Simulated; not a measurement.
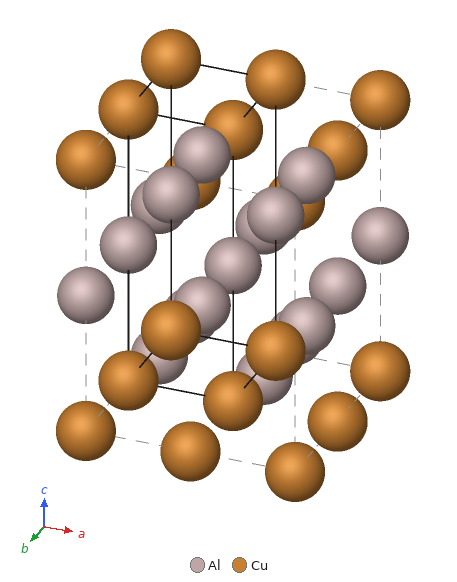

Drawn in the spheres-only manner and seen from a general direction. The conventional unit cell (solid box) is repeated to 2×2×1 cells.

- The stoichiometry is Al3Cu.
- It belongs to space group P4/mmm (No. 123) and has a primitive tetragonal lattice.
- With Z = 1, the cell contains 3 Al, 1 Cu.

The model was built from a structure listed in the Materials Project. Earlier steps of the study may have refined or changed the cell and positions. A calculation with the program used it as input.

Time and hardware: the r2SCAN single point behind this took 2.4 min on one thread of Intel Xeon Platinum 8259CL (Skylake/Cascade Lake). Shared host; development build.
